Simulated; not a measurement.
## Two runs on HfO2

System: HfO2 (6 atoms in the cell).
Method of run 1: DFT r2SCAN, scalar-relativistic, plane waves, PAW, no spin polarisation.

The structure derives from a Materials Project entry. Text and figures count atoms from 1; the logs count them from 0 in places.

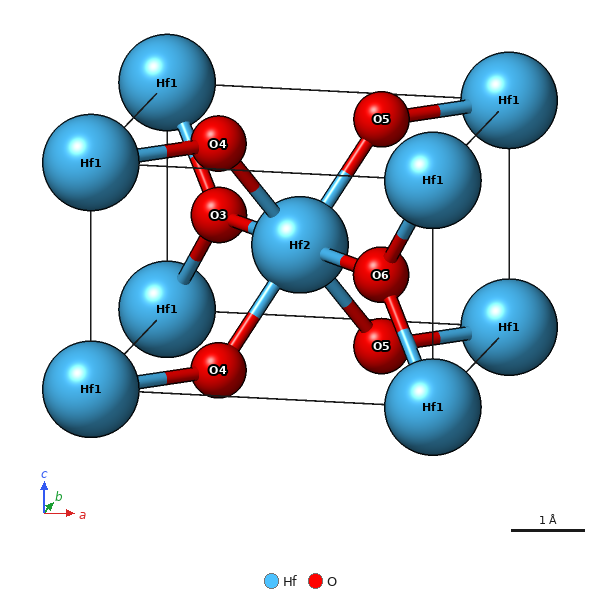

Figure 1. The input geometry (ball-and-stick view of the cell of the calculation, seen slightly off an axis; atoms are numbered from 1 in the order of the input).

**The input, run 1**
```yaml
crystal:
  lattice:
    - [4.8382036358, 0.0, 0.0]
    - [0.0, 4.8382036358, 0.0]
    - [0.0, 0.0, 3.2203479147]
  atoms:
    - { symbol: Hf, position: [0.0, 0.0, 0.0] }
    - { symbol: Hf, position: [0.5, 0.5, 0.5] }
    - { symbol: O, position: [0.194919183, 0.805080817, 0.5] }
    - { symbol: O, position: [0.305080817, 0.305080817, 0.0] }
    - { symbol: O, position: [0.694919183, 0.694919183, 0.0] }
    - { symbol: O, position: [0.805080817, 0.194919183, 0.5] }
basis:
  ecutwfc: 500
kpoints:
  mp_grid: { grid: [6, 6, 8] }
hamiltonian:
  xc: r2scan
scf:
  occupations: { method: gaussian, width: 0.05 }
output:
  forces: true
  stress: true
  eigenvalues: true
  write_density: true
  write_potential: true
  elf: true
  volumetric_format: npy
```

Command:
```bash
dft run input.yaml --threads 1 --pin off --max-ram 2560MiB --backend cpu --events-out ev --progress --plain --runs-dir out
```

Hardware: 1 thread of Intel Xeon @ 2.50GHz (Skylake/Cascade Lake), 192 GiB of memory available, shared host.

**Output, shortened to warnings, some set-up lines, iterations and results (run 1)**
```
Basis set: ecut = 500 eV, 1931 PW (Γ), exchange–correlation on 144×144×96 points (64 copies of the dense FFT grid, shifted against one another)
Symmetry: 16 space group operations
k-points: 50 of 288
Initial density: superposition of atomic densities (neutral atoms: chi_scale 0, normalization atom), corrected by the library's trained network
[...]
SCF iter   1: F=—  HF=-33752.564551 eV  |F-HF|=—  |Δ(HF+E_count)|=         —  Δρ=1.09e-2  dr2=7.85e-2  dr2_τ=4.03e-1  ethr=1.77e-3  ⟨swp⟩=5.8  Hψ=7631  notcnv=0  defer=8
SCF iter   2: F=—  HF=-33752.622678 eV  |F-HF|=—  |Δ(HF+E_count)|=   5.81e-2  Δρ=5.38e-3  dr2=1.67e-2  dr2_τ=3.06e-3  ethr=1.03e-4  ⟨swp⟩=2.0  Hψ=4910  notcnv=0  defer=91
SCF iter   3: F=—  HF=-33752.621617 eV  |F-HF|=—  |Δ(HF+E_count)|=   1.06e-3  Δρ=3.42e-3  dr2=4.23e-3  dr2_τ=7.80e-4  ethr=2.19e-5  ⟨swp⟩=2.0  Hψ=3264  notcnv=0  defer=91
SCF iter   4: F=—  HF=-33752.621615 eV  |F-HF|=—  |Δ(HF+E_count)|=   2.40e-6  Δρ=8.35e-4  dr2=5.43e-4  dr2_τ=1.00e-4  ethr=5.56e-6  ⟨swp⟩=2.6  Hψ=4123  notcnv=0  defer=91
SCF iter   5: F=—  HF=-33752.621588 eV  |F-HF|=—  |Δ(HF+E_count)|=   2.71e-5  Δρ=2.17e-4  dr2=2.02e-5  dr2_τ=3.05e-6  ethr=7.15e-7  ⟨swp⟩=2.0  Hψ=3798  notcnv=0  defer=91
SCF iter   6: F=—  HF=-33752.621608 eV  |F-HF|=—  |Δ(HF+E_count)|=   2.00e-5  Δρ=6.11e-5  dr2=2.38e-6  dr2_τ=2.30e-7  ethr=2.66e-8  ⟨swp⟩=2.1  Hψ=3505  notcnv=0  defer=91
SCF iter   7: F=—  HF=-33752.621607 eV  |F-HF|=—  |Δ(HF+E_count)|=   1.99e-7  Δρ=1.65e-5  dr2=2.34e-7  dr2_τ=1.55e-8  ethr=3.13e-9  ⟨swp⟩=2.0  Hψ=3714  notcnv=0  defer=91
SCF iter   8: F=-33752.621607 eV  HF=-33752.621607 eV  |F-HF|=6.98e-10  |Δ(HF+E_count)|=   7.33e-9  Δρ=1.94e-6  dr2=3.73e-9  dr2_τ=5.27e-10  ethr=1.32e-10  ⟨swp⟩=12.6  …
SCF 1 converged in 8 iterations: F = -33752.621607 eV  dr2 = 3.73e-9
SCF converged after 8 iterations
Free energy (F): -33752.621607 eV
Harris-Foulkes:  -33752.621607 eV  (|F-HF|=6.98e-10)
Internal energy: -33752.621607 eV  (E = F + TS)
E sigma→0 (E₀):  -33752.621607 eV
Fermi energy:    14.279633 eV
--- Per-component energies (eV) ---
  E_band       = -182.059164
  E_kinetic    = 1546.759369
  E_local      = -13026.585607  (includes V_loc(G=0)·N_el)
  E_nonlocal   = -2304.021251
  E_hartree    = 5929.187265
  E_xc         = -860.689635
  E_vxc        = -1009.351895  (∫ρ·V_xc dr)
  E_paw        = -14544.268806  (= ΣΔE_a)
  E_vpaw       = 2696.971450  (= ΣTr[D̂ρ^β])
  E_aug_tail   = 0.004042  (compensation charges beyond the density's cutoff)
  E_vtau       = 55.785894  (kinetic-family band-sum trace: ∫τ·v_τ [+ j·A + Jᵃ·Aᵃ] dr)
  E_ewald      = -10493.522265
  E_core_change = 0.515280  (= ΣΔE_core)
  E_smearing   = -0.000000  (= −TS)
  E_closure    = -0.000000  (closes the sum)
  Σ components = -33752.621607   (vs F -33752.621607, Δ=0.00e0)
--- Forces (eV/Å), atoms counted from 1 ---
  atom   1  Hf    -0.00000000    -0.00000000    -0.00000000
  atom   2  Hf    -0.00000000    -0.00000000    -0.00000000
  atom   3  O     -0.00000705     0.00000705     0.00000000
  atom   4  O      0.00000705     0.00000705    -0.00000000
  atom   5  O     -0.00000705    -0.00000705     0.00000000
  atom   6  O      0.00000705    -0.00000705    -0.00000000
  max |Σ_I F_I| component: 3.04e-18 eV/Å
--- Stress (GPa, compression-positive) ---
       -0.002016       0.000000       0.000000
        0.000000      -0.002016       0.000000
        0.000000       0.000000      -0.007128
  P = ⅓ Tr σ = -0.0037 GPa (-0.037 kbar)
```

The input of run 2 differs as follows (lines with − go, lines with + come):
```diff
+  precision: f64
+  hubbard: { sites: [{ species: Hf, l: d, u_eff: 2.0 }], double_counting: amf }
+  eigensolver: { kind: davidson }
-  write_density: true
-  write_potential: true
-  elf: true
-  volumetric_format: npy
```

Predict how the results change.

The total energies belong to different models, so their difference says nothing on which is more stable or more accurate. The gap on the mesh goes from 4.53 to 4.62 eV. The SCF takes 10 iterations against 8. The two runs start from different initial densities, which also moves the count.

**Output, shortened to warnings, some set-up lines, iterations and results (run 2)**
```
Basis set: ecut = 500 eV, 1931 PW (Γ), exchange–correlation on 144×144×96 points (64 copies of the dense FFT grid, shifted against one another)
Symmetry: 16 space group operations
k-points: 50 of 288
Initial density: superposition of atomic densities (chi_scale 0.1, normalization cell, long waves of neutral atoms under a Hubbard term (reshape's long-wave potential 0.00 eV rms, cloud 2.41 Å wide))
[...]
SCF iter   1: F=—  HF=-33753.219042 eV  |F-HF|=—  |Δ(HF+E_count)|=         —  Δρ=7.84e-2  dr2=3.80e0  dr2_τ=3.42e-1  ethr=4.84e-3  ⟨swp⟩=3.1  Hψ=10845  notcnv=0
SCF iter   2: F=—  HF=-33752.700111 eV  |F-HF|=—  |Δ(HF+E_count)|=   5.19e-1  Δρ=4.19e-2  dr2=1.20e0  dr2_τ=7.57e-2  ethr=4.84e-3  ⟨swp⟩=4.0  Hψ=5204  notcnv=0  defer=15
SCF iter   3: F=—  HF=-33752.705437 eV  |F-HF|=—  |Δ(HF+E_count)|=   5.33e-3  Δρ=1.78e-2  dr2=1.79e-1  dr2_τ=2.79e-2  ethr=1.58e-3  ⟨swp⟩=4.1  Hψ=6480  notcnv=0  defer=24
SCF iter   4: F=—  HF=-33752.680598 eV  |F-HF|=—  |Δ(HF+E_count)|=   2.48e-2  Δρ=6.92e-3  dr2=2.34e-2  dr2_τ=2.14e-3  ethr=2.36e-4  ⟨swp⟩=5.1  Hψ=7072  notcnv=0  defer=17
SCF iter   5: F=—  HF=-33752.688482 eV  |F-HF|=—  |Δ(HF+E_count)|=   7.88e-3  Δρ=2.76e-3  dr2=3.74e-3  dr2_τ=1.74e-3  ethr=3.08e-5  ⟨swp⟩=3.6  Hψ=5990  notcnv=0  defer=6
SCF iter   6: F=—  HF=-33752.686659 eV  |F-HF|=—  |Δ(HF+E_count)|=   1.82e-3  Δρ=9.90e-4  dr2=6.00e-4  dr2_τ=1.24e-4  ethr=4.92e-6  ⟨swp⟩=4.0  Hψ=6843  notcnv=0  defer=2
SCF iter   7: F=—  HF=-33752.686629 eV  |F-HF|=—  |Δ(HF+E_count)|=   2.96e-5  Δρ=3.70e-4  dr2=7.97e-5  dr2_τ=4.09e-6  ethr=7.89e-7  ⟨swp⟩=3.2  Hψ=4746  notcnv=0
SCF iter   8: F=—  HF=-33752.686658 eV  |F-HF|=—  |Δ(HF+E_count)|=   2.85e-5  Δρ=9.26e-5  dr2=4.21e-6  dr2_τ=1.51e-6  ethr=5.09e-9  ⟨swp⟩=3.1  Hψ=10576  notcnv=0
SCF iter   9: F=—  HF=-33752.686658 eV  |F-HF|=—  |Δ(HF+E_count)|=   3.81e-7  Δρ=1.51e-5  dr2=1.77e-7  dr2_τ=1.06e-8  ethr=5.09e-9  ⟨swp⟩=3.0  Hψ=4900  notcnv=0
SCF iter  10: F=-33752.686658 eV  HF=-33752.686658 eV  |F-HF|=4.51e-9  |Δ(HF+E_count)|=   6.65e-8  Δρ=3.91e-6  dr2=8.91e-9  dr2_τ=9.80e-10  ethr=2.32e-10  ⟨swp⟩=4.0  Hψ=6841  …
SCF 1 converged in 10 iterations: F = -33752.686658 eV  dr2 = 8.91e-9
  Residual-converged pass: ⟨swp⟩=3.0  Hψ=4538  notcnv=0  max |occ|·‖R‖ = 6.6e-6 eV (tolerance 6.7e-6 eV)  dr2=9.34e-9  dr2_τ=1.05e-9  dr2_onsite=7.00e-9  max |Δocc| = 0.0e0
SCF converged after 10 iterations
Free energy (F): -33752.686658 eV
Harris-Foulkes:  -33752.686658 eV  (|F-HF|=4.51e-9)
Internal energy: -33752.686658 eV  (E = F + TS)
E sigma→0 (E₀):  -33752.686658 eV
Fermi energy:    14.328369 eV
--- Per-component energies (eV) ---
  E_band       = -181.647075
  E_kinetic    = 1546.894861
  E_local      = -13027.241398  (includes V_loc(G=0)·N_el)
  E_nonlocal   = -2304.018927
  E_hartree    = 5929.777415
  E_xc         = -860.706830
  E_vxc        = -1009.390562  (∫ρ·V_xc dr)
  E_hubbard    = -0.068455  (on-site DFT+U / exact-exchange correction)
  E_vhub       = -0.136908  (the Hubbard potential's part of the band-sum identity)
  E_paw        = -14544.320382  (= ΣΔE_a)
  E_vpaw       = 2696.885955  (= ΣTr[D̂ρ^β])
  E_aug_tail   = 0.004044  (compensation charges beyond the density's cutoff)
  E_vtau       = 55.797544  (kinetic-family band-sum trace: ∫τ·v_τ [+ j·A + Jᵃ·Aᵃ] dr)
  E_ewald      = -10493.522265
  E_core_change = 0.515280  (= ΣΔE_core)
  E_smearing   = -0.000000  (= −TS)
  E_closure    = -0.000000  (closes the sum)
  Σ components = -33752.686658   (vs F -33752.686658, Δ=0.00e0)
DFT+U double counting: amf (around mean field; hamiltonian.hubbard.double_counting)
--- Forces (eV/Å), atoms counted from 1 ---
  atom   1  Hf     0.00000000    -0.00000000    -0.00000000
  atom   2  Hf    -0.00000000    -0.00000000    -0.00000000
  atom   3  O     -0.00342422     0.00342422     0.00000000
  atom   4  O      0.00342422     0.00342422    -0.00000000
  atom   5  O     -0.00342422    -0.00342422     0.00000000
  atom   6  O      0.00342422    -0.00342422    -0.00000000
  max |Σ_I F_I| component: 2.60e-18 eV/Å
--- Stress (GPa, compression-positive) ---
       -0.112588       0.000000       0.000000
        0.000000      -0.112588       0.000000
        0.000000       0.000000       0.128432
  P = ⅓ Tr σ = -0.0322 GPa (-0.322 kbar)
Occupation matrices written to [file]
```

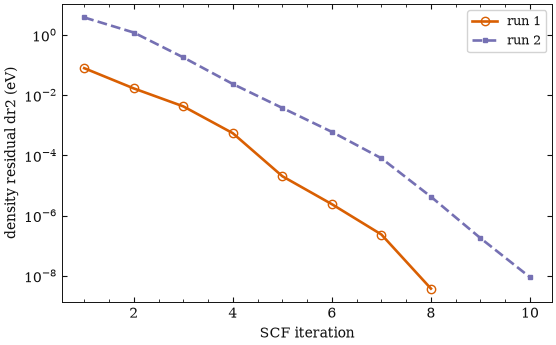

Figure 2. Convergence of the two runs: density residual dr2 against the SCF iteration. Run 1 takes 8 iterations in all, and run 2 takes 10.

**The two runs side by side**

| quantity | run 1 | run 2 |
| --- | --- | --- |
| outcome | converged | converged |
| free energy per atom (eV) | −5625.4369 | −5625.4478 |
| gap on the mesh (eV) | 4.53 | 4.62 |
| pressure (GPa) | 0.00 | −0.03 |
| largest force (eV/Å) | 0.000 | 0.005 |
| SCF iterations | 8 | 10 |
| irreducible k-points | 50 | 50 |
| plane waves at Γ | 1931 | 1931 |
| wall time (shared host) | 44 s | 56 s |

For both runs: Spin–orbit coupling is left out, which matters for Hf.
